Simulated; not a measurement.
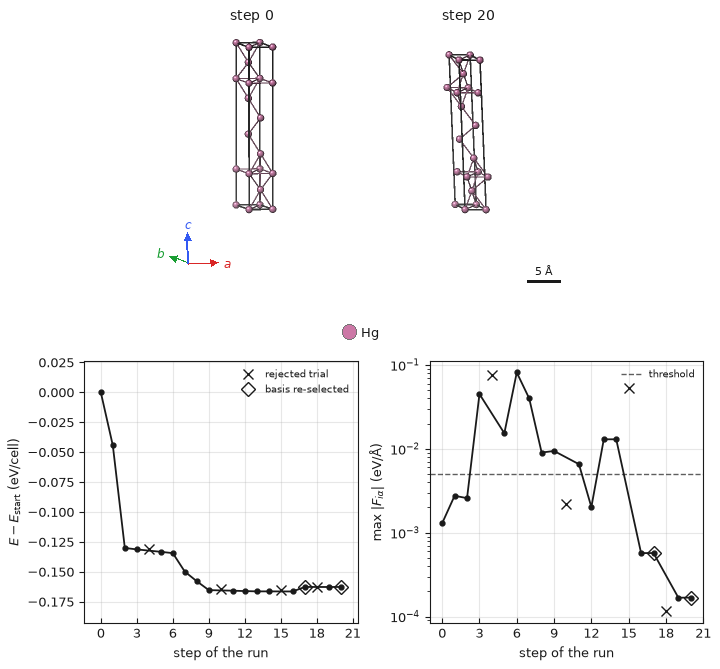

First and last geometry of a relaxation of crystalline Hg (set up in C2/m), with the history of the run. The picture is a ball-and-stick view of the conventional cell (3 times the calculation's cell), seen from a free direction. Lengths and directions refer to the drawn axes.

Level of theory: DFT PBE+D3(BJ), scalar-relativistic, plane waves, PAW. (plane-wave cutoff 420 eV; k-point mesh 12 × 12 × 4; occupations gaussian; smearing width 0.02 eV; no spin polarisation; cell and atoms relaxed; force threshold 0.005 eV/Å; at most 80 steps)

> What do the curves and the structures tell?

It converged. The energy falls by 0.163 eV per cell of the calculation in 14 accepted moves (20 points after the start). Largest force component: 0.0013 eV/Å at the start, 0.00017 eV/Å at the end. The pressure goes from −1.73 to −0.01 GPa. The line search rejected the trial steps at points 4, 10, 15, 18 of the run, counted from 0. At 2 points the geometry stayed and the basis and grid were re-selected for the new cell (energy shift of 3.8 meV per cell of the calculation at most each time). The largest moves relative to the cell, 0.55 Å, are those of Hg atoms. The volume changes by −20.3 %, with a = b 3.606 → 3.229 Å (−10.4 %), c 25.332 → 23.269 Å (−8.1 %), α 90.0° → 85.6°, β 90.0° → 94.4°, γ 119.9° → 109.8°. Among the contacts that change: Hg–Hg 3.606 → 3.229 Å, Hg–Hg 3.519 → 3.175 Å, Hg–Hg 3.458 → 3.175 Å, Hg–Hg 3.469 → 3.687 Å. The space group, which depends on the tolerance, stays C2/m (No. 12).

```csv
step,"E − E(0), meV/atom","largest force component, eV/Å","pressure, GPa","volume, Å³/atom",note
0,0.00,0.0013,-1.73,31.713,
1,-14.77,0.0028,-1.50,30.297,
2,-43.32,0.0026,-0.26,26.093,
3,-43.73,0.0451,0.09,25.681,
4,-43.60,0.0768,0.17,25.451,rejected
5,-44.40,0.0154,-0.01,25.693,
6,-44.76,0.0815,0.20,25.392,
7,-49.91,0.0400,0.17,25.311,
8,-52.59,0.0090,0.14,25.380,
9,-55.06,0.0094,0.00,25.357,
10,-54.68,0.0022,-0.07,25.269,rejected
11,-55.23,0.0066,-0.03,25.357,
12,-55.33,0.0020,0.01,25.280,
13,-55.42,0.0130,0.01,25.291,
14,-55.42,0.0130,0.00,25.292,
15,-55.17,0.0525,-0.01,25.316,rejected
16,-55.44,0.0006,0.00,25.294,
17,-54.18,0.0006,-0.04,25.294,"same geometry, new basis"
18,-54.20,0.0001,0.04,25.224,rejected
19,-54.20,0.0002,-0.01,25.263,
20,-54.19,0.0002,-0.01,25.263,"same geometry, new basis"
```

A run of the PBE+D3(BJ) cell relaxation behind this (3 atoms in its input) took 1.8 min on 2 threads of Intel Xeon 6975P-C (Granite Rapids). Launch command: `dft run input.yaml --threads 2 --pin off --max-ram 5120MiB --backend cpu --events-out ev --progress --plain --runs-dir out`. The host was shared with other jobs. The program was a development build.
